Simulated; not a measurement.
Geometry relaxation, with input and output: Cd15Te16 (charge −2) (part 3 of 3)

Cd15Te16 (defect cell, 31 atoms in the cell, total charge −2); DFT PBE, scalar-relativistic, plane waves, PAW, spin-polarised; cutoff 420 eV, 2×2×2 k-mesh, Gaussian smearing of 0.02 eV, collinear spins. The structure derives from a Materials Project entry. It belongs to a series of runs on one base structure; here: V_Cd, charge -2, atoms relaxed at the host's cell.

## File populations.tsv
```
# site	symbol	l	j	q_up	q_dn
# orbitals = lowdin
# n_electrons = 558.000000
# spilling = 0.006008
0	Cd	0_4S	-	0.998449	0.998449
0	Cd	0_5S	-	0.462314	0.462314
0	Cd	1_4P	-	2.999690	2.999690
0	Cd	2_4D	-	4.993198	4.993198
1	Cd	0_4S	-	0.998433	0.998433
1	Cd	0_5S	-	0.458538	0.458538
1	Cd	1_4P	-	2.999693	2.999693
1	Cd	2_4D	-	4.993359	4.993359
2	Cd	0_4S	-	0.998434	0.998434
2	Cd	0_5S	-	0.458583	0.458583
2	Cd	1_4P	-	2.999694	2.999694
2	Cd	2_4D	-	4.993365	4.993365
3	Cd	0_4S	-	0.998449	0.998449
3	Cd	0_5S	-	0.462302	0.462302
3	Cd	1_4P	-	2.999690	2.999690
3	Cd	2_4D	-	4.993196	4.993196
4	Cd	0_4S	-	0.998448	0.998448
4	Cd	0_5S	-	0.462251	0.462251
4	Cd	1_4P	-	2.999690	2.999690
4	Cd	2_4D	-	4.993195	4.993195
5	Cd	0_4S	-	0.998448	0.998448
5	Cd	0_5S	-	0.462248	0.462248
5	Cd	1_4P	-	2.999690	2.999690
5	Cd	2_4D	-	4.993195	4.993195
6	Cd	0_4S	-	0.998448	0.998448
6	Cd	0_5S	-	0.462275	0.462275
6	Cd	1_4P	-	2.999690	2.999690
6	Cd	2_4D	-	4.993195	4.993195
7	Cd	0_4S	-	0.998449	0.998449
7	Cd	0_5S	-	0.462292	0.462292
7	Cd	1_4P	-	2.999690	2.999690
7	Cd	2_4D	-	4.993198	4.993198
8	Cd	0_4S	-	0.998449	0.998449
8	Cd	0_5S	-	0.462292	0.462292
8	Cd	1_4P	-	2.999690	2.999690
8	Cd	2_4D	-	4.993198	4.993198
9	Cd	0_4S	-	0.998449	0.998449
9	Cd	0_5S	-	0.462287	0.462287
9	Cd	1_4P	-	2.999690	2.999690
9	Cd	2_4D	-	4.993194	4.993194
10	Cd	0_4S	-	0.998448	0.998448
10	Cd	0_5S	-	0.462248	0.462248
10	Cd	1_4P	-	2.999690	2.999690
10	Cd	2_4D	-	4.993195	4.993195
11	Cd	0_4S	-	0.998434	0.998434
11	Cd	0_5S	-	0.458599	0.458599
11	Cd	1_4P	-	2.999694	2.999694
11	Cd	2_4D	-	4.993368	4.993368
12	Cd	0_4S	-	0.998449	0.998449
12	Cd	0_5S	-	0.462308	0.462308
12	Cd	1_4P	-	2.999690	2.999690
12	Cd	2_4D	-	4.993196	4.993196
13	Cd	0_4S	-	0.998449	0.998449
13	Cd	0_5S	-	0.462302	0.462302
13	Cd	1_4P	-	2.999690	2.999690
13	Cd	2_4D	-	4.993195	4.993195
14	Cd	0_4S	-	0.998449	0.998449
14	Cd	0_5S	-	0.462341	0.462341
14	Cd	1_4P	-	2.999690	2.999690
14	Cd	2_4D	-	4.993196	4.993196
15	Te	0_5S	-	0.965209	0.965209
15	Te	1_5P	-	2.471530	2.471531
15	Te	2_4D	-	4.999735	4.999735
16	Te	0_5S	-	0.959104	0.959104
16	Te	1_5P	-	2.523193	2.523192
16	Te	2_4D	-	4.999734	4.999734
17	Te	0_5S	-	0.959101	0.959101
17	Te	1_5P	-	2.523197	2.523197
17	Te	2_4D	-	4.999734	4.999734
18	Te	0_5S	-	0.959112	0.959112
18	Te	1_5P	-	2.523187	2.523187
18	Te	2_4D	-	4.999734	4.999734
19	Te	0_5S	-	0.959102	0.959102
19	Te	1_5P	-	2.523197	2.523197
19	Te	2_4D	-	4.999734	4.999734
20	Te	0_5S	-	0.959113	0.959113
20	Te	1_5P	-	2.523185	2.523185
20	Te	2_4D	-	4.999734	4.999734
21	Te	0_5S	-	0.965207	0.965207
21	Te	1_5P	-	2.471586	2.471586
21	Te	2_4D	-	4.999735	4.999735
22	Te	0_5S	-	0.959106	0.959106
22	Te	1_5P	-	2.523174	2.523174
22	Te	2_4D	-	4.999734	4.999734
23	Te	0_5S	-	0.965209	0.965209
23	Te	1_5P	-	2.471514	2.471514
23	Te	2_4D	-	4.999735	4.999735
24	Te	0_5S	-	0.959106	0.959106
24	Te	1_5P	-	2.523159	2.523159
24	Te	2_4D	-	4.999734	4.999734
25	Te	0_5S	-	0.959102	0.959102
25	Te	1_5P	-	2.523179	2.523179
25	Te	2_4D	-	4.999734	4.999734
26	Te	0_5S	-	0.959117	0.959117
26	Te	1_5P	-	2.523179	2.523179
26	Te	2_4D	-	4.999734	4.999734
27	Te	0_5S	-	0.959109	0.959109
27	Te	1_5P	-	2.523156	2.523156
27	Te	2_4D	-	4.999734	4.999734
28	Te	0_5S	-	0.959107	0.959107
28	Te	1_5P	-	2.523179	2.523179
28	Te	2_4D	-	4.999734	4.999734
29	Te	0_5S	-	0.959104	0.959104
29	Te	1_5P	-	2.523158	2.523158
29	Te	2_4D	-	4.999734	4.999734
30	Te	0_5S	-	0.965208	0.965208
30	Te	1_5P	-	2.471510	2.471510
30	Te	2_4D	-	4.999735	4.999735
```

## Trajectory as extended XYZ (Å, eV, eV/Å), 3 frames, from step=1 to step=3
```
31
Lattice="6.6200 6.6200 -6.6200 -6.6200 -6.6200 -6.6200 -6.6200 6.6200 6.6200" Properties=species:S:1:pos:R:3:forces:R:3 step=1 energy=-235496.00940
Cd   -0.0547   -0.0514   -6.5470   -0.0494  -0.0494   0.1002
Cd    3.3091    3.3120   -6.6224    0.0014  -0.0026   0.0009
Cd   -3.3111    3.3118   -6.6228   -0.0006  -0.0009  -0.0009
Cd   -6.5671   -3.3848   -3.3653    0.0342  -0.0849  -0.0338
Cd   -3.2351   -0.0511   -3.3645    0.0995  -0.0579  -0.0577
Cd    0.0523    3.3865   -3.2611    0.0580   0.0997   0.0541
Cd    3.2333    6.5687   -3.2603   -0.0774  -0.0274   0.0269
Cd    0.0527    0.0547    0.0725    0.0711   0.0698   0.1155
Cd   -6.6742    3.2355   -3.2596   -0.0375  -0.0846   0.0308
Cd   -3.3877    6.6752   -3.3650   -0.0831   0.0362  -0.0321
Cd   -6.6733    0.0543   -0.0760   -0.0979   0.0960  -0.1335
Cd   -3.3107    3.3122   -0.0027    0.0002   0.0018   0.0023
Cd    0.0524    6.5687   -0.0776    0.0389  -0.0381  -0.0918
Cd   -6.6749    3.3884    3.2551   -0.0304   0.0811  -0.0281
Cd   -3.2331    6.6755    3.3610    0.0540  -0.0047  -0.0091
Te   -1.7683   -1.7768   -5.0810   -0.0079   0.0582   0.0015
Te    1.6509    1.6520   -4.9513   -0.0036   0.0074  -0.0457
Te    4.9685    4.9708   -4.9513   -0.0034   0.0038  -0.0439
Te   -1.6530    4.9833   -4.9632   -0.0087  -0.0319  -0.0109
Te   -4.9701   -1.6493   -1.6735    0.0025   0.0030   0.0388
Te   -1.6390    1.6534   -1.6612   -0.0315   0.0094   0.0068
Te    1.7726    4.8607   -1.5458   -0.0435  -0.0289  -0.0054
Te   -1.6525    1.6400   -8.2816   -0.0067   0.0386   0.0075
Te   -4.8422   -4.8403   -5.0733   -0.0531  -0.0505  -0.0462
Te   -4.9831    4.9703   -1.6611    0.0349  -0.0130   0.0051
Te   -1.6521    8.2728   -1.6737   -0.0053   0.0067   0.0438
Te   -4.9826    1.6542    1.6568    0.0321   0.0081  -0.0181
Te   -1.6386    4.9700    1.6566   -0.0382  -0.0132  -0.0124
Te   -4.9693    1.6401   -4.9635    0.0121   0.0372  -0.0047
Te   -4.9689    4.9837    4.9582    0.0072  -0.0378   0.0098
Te   -8.4118    1.7763   -1.5672    0.1320  -0.0310   0.1306
31
Lattice="6.6200 6.6200 -6.6200 -6.6200 -6.6200 -6.6200 -6.6200 6.6200 6.6200" Properties=species:S:1:pos:R:3:forces:R:3 step=2 energy=-235496.02486
Cd   -0.0702   -0.0626   -6.5097    0.0434   0.0390  -0.0276
Cd    3.3080    3.3142   -6.6223   -0.0037   0.0068  -0.0014
Cd   -3.3113    3.3116   -6.6243    0.0018   0.0017   0.0012
Cd   -6.5537   -3.4271   -3.3829   -0.0310   0.0216   0.0381
Cd   -3.1974   -0.0636   -3.3798   -0.0226   0.0472   0.0526
Cd    0.0671    3.4248   -3.2507   -0.0490  -0.0184  -0.0490
Cd    3.1894    6.5525   -3.2475    0.0120   0.0340  -0.0323
Cd    0.0656    0.0668    0.1056   -0.0544  -0.0549  -0.0334
Cd   -6.6873    3.1945   -3.2436    0.0290   0.0186  -0.0392
Cd   -3.4319    6.6919   -3.3807    0.0192  -0.0342   0.0378
Cd   -6.6828    0.0664   -0.1058    0.0737  -0.0787   0.0370
Cd   -3.3108    3.3127   -0.0051   -0.0008  -0.0041  -0.0059
Cd    0.0647    6.5544   -0.1187   -0.0343   0.0374   0.0195
Cd   -6.6926    3.4336    3.2409    0.0335  -0.0187   0.0327
Cd   -3.1824    6.6931    3.3793   -0.0125  -0.0130  -0.0184
Te   -1.7975   -1.7814   -5.1077    0.0017  -0.0416   0.0025
Te    1.6579    1.6560   -4.9451   -0.0014  -0.0171   0.0228
Te    4.9638    4.9677   -4.9448    0.0098  -0.0030   0.0190
Te   -1.6632    4.9929   -4.9691    0.0319  -0.0085   0.0296
Te   -4.9669   -1.6529   -1.6825   -0.0097  -0.0013  -0.0080
Te   -1.6294    1.6618   -1.6577   -0.0116  -0.0319  -0.0213
Te    1.7850    4.8231   -1.5207    0.0353   0.0191  -0.0004
Te   -1.6616    1.6317   -8.2783    0.0279  -0.0052  -0.0201
Te   -4.8362   -4.8320   -5.1169    0.0418   0.0393   0.0391
Te   -4.9931    4.9630   -1.6555    0.0033   0.0394  -0.0223
Te   -1.6604    8.2809   -1.6810    0.0214  -0.0207  -0.0208
Te   -4.9922    1.6663    1.6498    0.0092  -0.0342   0.0457
Te   -1.6304    4.9608    1.6470    0.0047   0.0433   0.0367
Te   -4.9624    1.6322   -4.9713   -0.0370  -0.0028   0.0174
Te   -4.9585    4.9934    4.9622   -0.0306   0.0043  -0.0285
Te   -8.3914    1.7903   -1.4947   -0.1013   0.0363  -0.1031
31
Lattice="6.6200 6.6200 -6.6200 -6.6200 -6.6200 -6.6200 -6.6200 6.6200 6.6200" Properties=species:S:1:pos:R:3:forces:R:3 step=3 energy=-235496.03295
Cd   -0.0617   -0.0579   -6.5150    0.0075   0.0053   0.0061
Cd    3.3090    3.3122   -6.6235    0.0002  -0.0005  -0.0007
Cd   -3.3113    3.3125   -6.6234    0.0003   0.0006   0.0009
Cd   -6.5609   -3.4151   -3.3742   -0.0074  -0.0032   0.0074
Cd   -3.2058   -0.0579   -3.3733    0.0048   0.0075   0.0068
Cd    0.0597    3.4175   -3.2529   -0.0088   0.0060  -0.0046
Cd    3.2028    6.5612   -3.2522   -0.0035   0.0093  -0.0064
Cd    0.0593    0.0620    0.1041   -0.0069  -0.0050   0.0072
Cd   -6.6808    3.2056   -3.2520    0.0065  -0.0043  -0.0076
Cd   -3.4178    6.6832   -3.3739   -0.0022  -0.0082   0.0062
Cd   -6.6809    0.0624   -0.1088    0.0049  -0.0055  -0.0085
Cd   -3.3112    3.3126   -0.0030   -0.0003  -0.0008   0.0006
Cd    0.0595    6.5610   -0.1110   -0.0056   0.0065  -0.0059
Cd   -6.6825    3.4197    3.2461    0.0092   0.0025   0.0049
Cd   -3.2026    6.6832    3.3693    0.0000  -0.0084  -0.0093
Te   -1.7863   -1.7813   -5.0964   -0.0003  -0.0028  -0.0065
Te    1.6550    1.6578   -4.9444   -0.0019  -0.0081  -0.0029
Te    4.9633    4.9662   -4.9447    0.0061   0.0044  -0.0025
Te   -1.6554    4.9899   -4.9685   -0.0019  -0.0023   0.0050
Te   -4.9663   -1.6535   -1.6813   -0.0036   0.0037   0.0023
Te   -1.6336    1.6566   -1.6572   -0.0009   0.0001  -0.0047
Te    1.7834    4.8374   -1.5301    0.0003  -0.0025   0.0074
Te   -1.6554    1.6342   -8.2768   -0.0010   0.0015  -0.0073
Te   -4.8369   -4.8338   -5.0970    0.0010   0.0018  -0.0067
Te   -4.9888    4.9681   -1.6576    0.0006   0.0007  -0.0021
Te   -1.6559    8.2777   -1.6818    0.0016  -0.0043   0.0040
Te   -4.9888    1.6566    1.6518    0.0022   0.0032   0.0056
Te   -1.6330    4.9679    1.6516   -0.0019  -0.0003   0.0042
Te   -4.9667    1.6342   -4.9693   -0.0010   0.0023   0.0050
Te   -4.9669    4.9903    4.9623    0.0022  -0.0013  -0.0053
Te   -8.4045    1.7868   -1.5286    0.0000   0.0022   0.0076
```

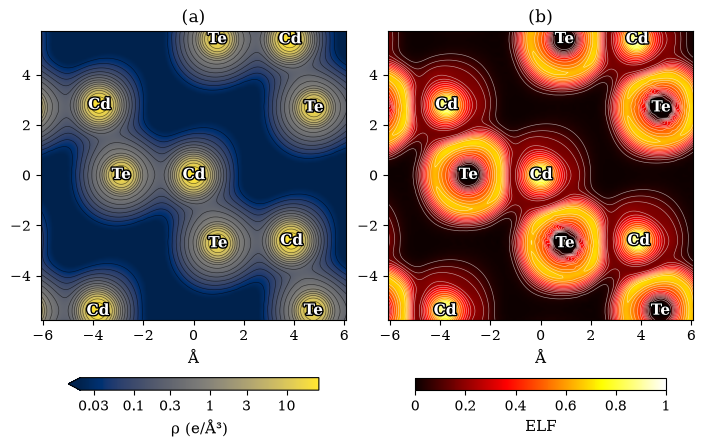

(a) valence electron density; (b) ELF on the (010) plane of the calculation cell. Atoms in the plane: Cd and Te. Cd–Te (2.88 Å): ρ at the midpoint is about 0.32 e/Å³; the ELF peaks at about 0.70 in the valence shell of Te, 1.2 Å from its nucleus, and drops to about 0.15 between the two atoms. Away from the nuclei the density in this plane falls to 0.006 e/Å³ at its lowest. The strong features right at Cd lie inside the PAW spheres (semicore, d or f shells) and say nothing about bonding. In a PAW calculation such maps are meaningful between the atoms, not at the nuclei.

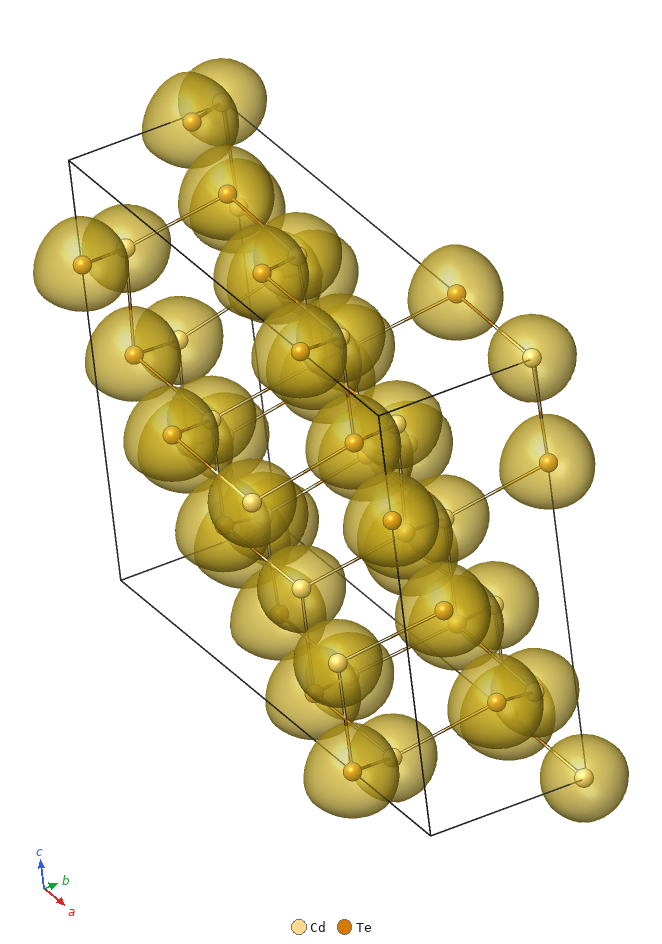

Isosurface of the valence pseudo-density at 0.4 e/Å³ (yellow), seen slightly off an axis. Sticks mark near contacts. The outline is the calculation cell. At this value the density breaks into separate islands; it holds about 85 % of the electrons treated as valence (semicore included). It is pinched off along the Cd–Te (2.82 Å) and Cd–Te (2.88 Å) contacts. On the grid the lowest density along these lines, outside the cores, is 0.34 e/Å³ (Cd–Te, 2.82 Å) and 0.3 e/Å³ (Cd–Te, 2.88 Å).

The run was set up as follows.

## Input file
```yaml
crystal:
  lattice:
    - [6.620040484, 6.620040484, -6.620040484]
    - [-6.620040484, -6.620040484, -6.620040484]
    - [-6.620040484, 6.620040484, 6.620040484]
  atoms:
    - { symbol: Cd, position: [0.4906021072, 0.4986137691, 0.0002542701] }
    - { symbol: Cd, position: [0.7503288361, 0.250251045, 0.0002176039] }
    - { symbol: Cd, position: [0.7503385282, 0.7502891941, 0.5002133893] }
    - { symbol: Cd, position: [-0.0014769803, 0.7501788839, 0.2403541455] }
    - { symbol: Cd, position: [0.2502547237, 0.498454768, 0.2404820215] }
    - { symbol: Cd, position: [0.5020768913, 0.2423540395, 0.2518258084] }
    - { symbol: Cd, position: [0.7423667338, 0.0020414852, 0.2519122953] }
    - { symbol: Cd, position: [-0.0013463755, -0.0094526324, 0.0001504521] }
    - { symbol: Cd, position: [0.4905592952, 0.7502768798, 0.7484585588] }
    - { symbol: Cd, position: [0.75831527, 0.5100192919, 0.7600362379] }
    - { symbol: Cd, position: [0.0098448345, 0.5097672977, 0.5081286093] }
    - { symbol: Cd, position: [0.2503678932, 0.2502561015, 0.500218135] }
    - { symbol: Cd, position: [0.5019791987, 0.0019048964, 0.4921638978] }
    - { symbol: Cd, position: [0.0100687978, 0.2582904946, 0.7600579743] }
    - { symbol: Cd, position: [0.2503360706, -0.0096616043, 0.748378588] }
    - { symbol: Te, position: [0.2495595053, 0.5173153889, -0.0006450636], spin: 0.5 }
    - { symbol: Te, position: [0.4987330324, 0.2492772784, 8.21565e-05] }
    - { symbol: Te, position: [0.7493930843, -0.0012999372, 0.0001711108] }
    - { symbol: Te, position: [0.7512419778, 0.4997080186, 0.5012306864] }
    - { symbol: Te, position: [0.0018298391, 0.5017814705, 0.2508161152] }
    - { symbol: Te, position: [0.2503405255, 0.2492528157, 0.2486631619] }
    - { symbol: Te, position: [0.4838715513, -0.0171299521, 0.2332376522], spin: 0.5 }
    - { symbol: Te, position: [0.7493661563, 0.7503054375, 0.2486785731] }
    - { symbol: Te, position: [0.0175992278, 0.7488999686, 0.0001466925], spin: 0.5 }
    - { symbol: Te, position: [0.5008592312, 0.5018245311, 0.7517608886] }
    - { symbol: Te, position: [0.7512413782, 0.2511952232, 0.7496101289] }
    - { symbol: Te, position: [-0.0001975541, 0.251189441, 0.5012641655] }
    - { symbol: Te, position: [0.2502580384, -0.0013541976, 0.4991404659] }
    - { symbol: Te, position: [0.4987565583, 0.7502114466, 0.499195472] }
    - { symbol: Te, position: [0.0019283123, 0.0008112283, 0.7517058384] }
    - { symbol: Te, position: [0.2525307205, 0.7536987952, 0.7694917046], spin: 0.5 }
  host:
    lattice:
      - [0.0, 3.310020242, 3.310020242]
      - [3.310020242, 0.0, 3.310020242]
      - [3.310020242, 3.310020242, 0.0]
    atoms:
      - { symbol: Cd, position: [0.0, 0.0, 0.0] }
      - { symbol: Te, position: [0.25, 0.25, 0.25] }
total_charge: -2
basis:
  ecutwfc: 420
  xc_grid: 2
kpoints:
  mp_grid: { grid: [2, 2, 2], shift: [0.5, 0.5, 0.5] }
hamiltonian:
  xc: pbe
scf:
  occupations: { method: gaussian, width: 0.02 }
  lower_state_search: "off"
output:
  forces: true
  stress: false
  eigenvalues: true
  populations: true
  charged_corrections:
    defect_position: [0.25, 0.75, 0.0]
    epsilon: [[12.6122, 0.0, 0.0], [0.0, 12.6122, 0.0], [0.0, 0.0, 12.6122]]
  write_density: true
  write_potential: true
  elf: true
  volumetric_format: npy
magnetization:
  spin_polarized: true
relax:
  adjacent_minimum: "off"
  f_tol: 0.03
  max_steps: 40
```

Command:
```bash
dft run input.yaml --threads 8 --pin off --max-ram 16384MiB --backend cpu --events-out ev --progress --plain --runs-dir out
```

## Summary

```json
{"quantity": "outcome", "value": "converged"}
{"quantity": "electrons treated", "value": "558"}
{"quantity": "free energy", "value": "−235496.0329 eV"}
{"quantity": "Fermi energy", "value": "7.113 eV"}
{"quantity": "gap on the k-point mesh", "value": "2.02 eV"}
{"quantity": "net moment of the cell", "value": "0.00 μB"}
{"quantity": "integrated absolute moment", "value": "0.00 μB"}
{"quantity": "final volume", "value": "1160.49 Å³"}
{"quantity": "largest force (length of the vector) at the end", "value": "0.013 eV/Å"}
{"quantity": "hardware", "value": "8 threads of Arm Neoverse V2, 24 GiB of memory available, shared host"}
{"quantity": "wall time", "value": "5.4 min (CPU time 40 min)"}
{"quantity": "peak memory", "value": "12 GiB"}
```

## Remarks

The program warns: starting moments were lost or changed.
